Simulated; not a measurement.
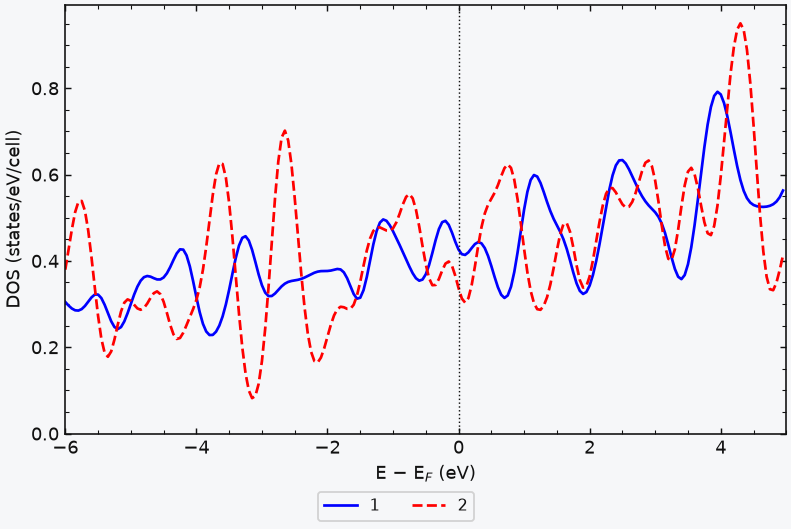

Densities of states of two runs on In, space group I4/mmm (No. 139), 1 atom in the cell, each from its own Fermi level, built from the levels of each run's k mesh with Gaussians 0.4 eV wide, which blur the band edges.

Base run: DFT with r2SCAN, PAW plane waves, no spin polarisation, 8×8×8 k mesh, 500 eV cutoff.

The second run changes kpoints.mp_grid.grid from [8, 8, 8] to [12, 12, 12], scf.convergence.dr2_threshold from the default to 1e-11 and scf.initial_density.chi_scale from the default to 0.3.

Question: Which curve is the changed run?

Answer: Curve 1. Both runs have no gap on their mesh. The finer mesh has more levels, so its curve is smoother. The free energy rises by 1.3 meV an atom.

Cost: of two timed runs behind this, the shorter needed 1.9 s of wall time and the longer 4.6 s, on one thread of Intel Xeon Platinum 8488C (Sapphire Rapids). The hosts were shared, so the times are rough. The program was a development build.
